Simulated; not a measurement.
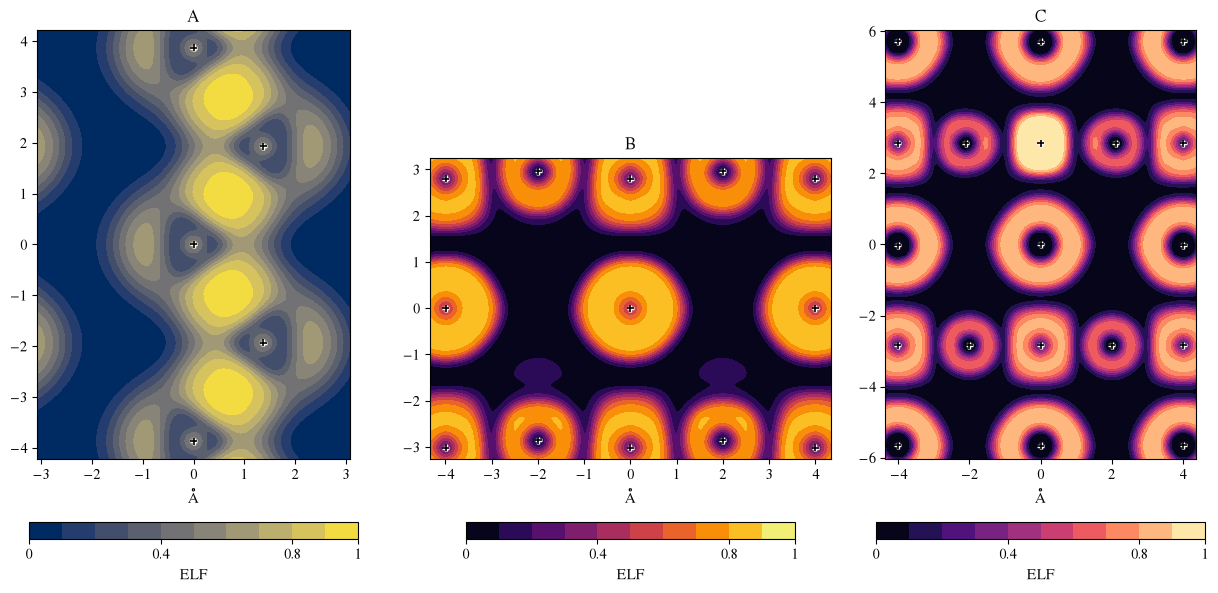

The ELF of 3 systems, each on a plane through atoms (crosses mark nuclei in the plane).

These are results of DFT PBE, scalar-relativistic, plane waves, PAW, not measurements.

System 1: Ba8Ti8HO23 (cell with a defect), the (011̄) plane of the calculation cell. Spin-polarised.

System 2: Si, the (101) plane of the conventional cell. Space group Fd-3m.

System 3: KNbO3, the (011) plane of the conventional cell. Space group P4mm.

```
K Nb O
1.0
     3.99257    0.00000    0.00000
     0.00000    3.99257    0.00000
     0.00000    0.00000    4.22361
K Nb O
1 1 3
Cartesian
  0.0000 0.0000 0.0362
  1.9963 1.9963 2.0735
  1.9963 1.9963 0.2399
  1.9963 0.0000 2.2928
  0.0000 1.9963 2.2928
```

Match each panel to its system.

Panel A is system 2, Si: the plane holds Si. Si–Si (2.37 Å): the ELF peaks at about 0.95 between the atoms (localised, covalent bonding). Panel B is system 3, KNbO3: the plane holds K, Nb and O. K–O (2.80 Å): the ELF is about 0.05 at the midpoint; an ionic contact with no shared pair. Panel C is system 1, Ba8Ti8HO23: the plane holds Ba, Ti, H and O. Ti–O (1.91 Å): the ELF peaks at about 0.85 in the valence shell of O, 0.6 Å from its nucleus, and is about 0.25 at the midpoint; no shared electron pair shows on this line.

Wall time of the runs: PBE cell relaxation (2 runs, 2 to 5 atoms), 1.9 to 16 s each on 2 threads; PBE relaxation (40 atoms), 30 s on 8 threads. They ran on various AMD EPYC, Arm Neoverse and Intel Xeon processors. This isn't a like-for-like benchmark. The hosts were shared with other jobs. The program was a development build.
